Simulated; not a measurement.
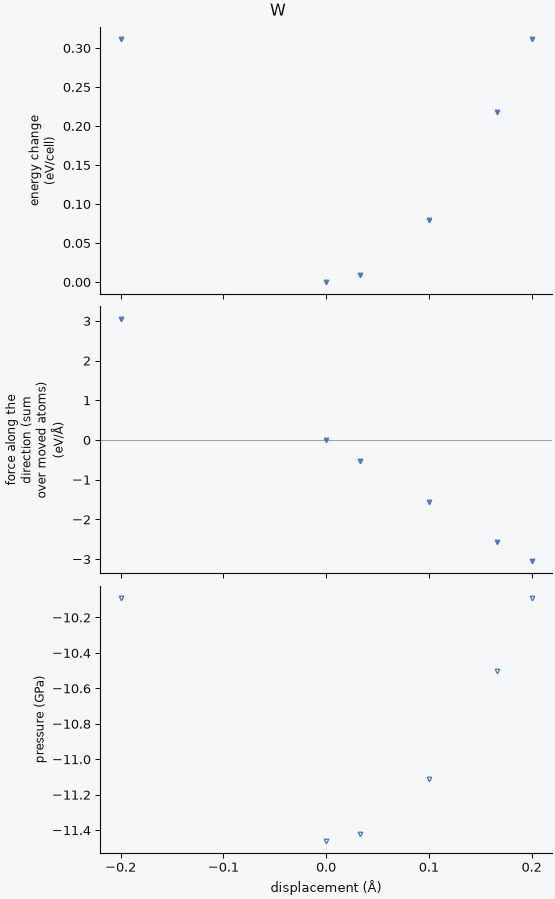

Plotted: energy change, force along the direction (sum over moved atoms) and pressure against displacement for W, space group Im-3m (No. 229).

Structure:
```yaml
crystal:
  lattice:
    - [3.19460, 3.19460, -3.19460]
    - [-3.19460, -3.19460, -3.19460]
    - [-3.19460, 3.19460, 3.19460]
  atoms:
    - { symbol: W, position: [0.00000, 0.50000, 0.00000] }
    - { symbol: W, position: [0.50000, 0.50000, 0.00000] }
    - { symbol: W, position: [0.00000, 0.50000, 0.50000] }
    - { symbol: W, position: [0.50000, 0.50000, 0.50000] }
    - { symbol: W, position: [0.00000, 0.00000, 0.00000] }
    - { symbol: W, position: [0.50000, 0.00000, 0.00000] }
    - { symbol: W, position: [0.00000, 0.00000, 0.50000] }
    - { symbol: W, position: [0.50000, 0.00000, 0.50000] }
```

Computed with an electronic-structure code: one atom of a crystal moved along a line, all else fixed, by plane-wave density functional theory with PAW datasets, free energies less that of the undisturbed cell, pressure positive in compression; scalar-relativistic. Level: PBEsol, no spin polarisation.

- wave cutoff: 420 eV
- k mesh: 10×10×10
- occupations: Gaussian
- smearing width: 0.15 eV
- k shift: (0, 0, 0) (mesh steps)
- start: as given
- moved atom: 1
- direction: (−0.5774, −0.5774, 0.5774) (Cartesian unit vector)

The points at displacement −0.1333, 0.0667 and 0.2 follow from computed ones by symmetry.

The points at displacement −0.1333 Å, −0.0667 Å, 0.0667 Å and 0.1333 Å are left out of the plot. What values does the calculation give there?

```csv
displacement (Å),energy change (eV/cell),force along the direction (sum over moved atoms) (eV/Å),pressure (GPa)
-0.1333,0.1396,2.08,-10.846
-0.0667,0.0352,1.05,-11.305
0.0667,0.0352,-1.05,-11.305
0.1333,0.1396,-2.08,-10.846
```

Caveats: reference crystal is not relaxed.

Timing: 7 of the runs behind this (PBEsol single point; inputs of 8 atoms) took 10 to 60 s of wall time each (median 41 s), on 2 threads of Arm Neoverse V1. Launch command: `dft run input.yaml --threads 2 --pin off --max-ram 5120MiB --backend cpu --events-out ev --progress --plain --runs-dir out`. The hosts were shared, and the program was a development build.
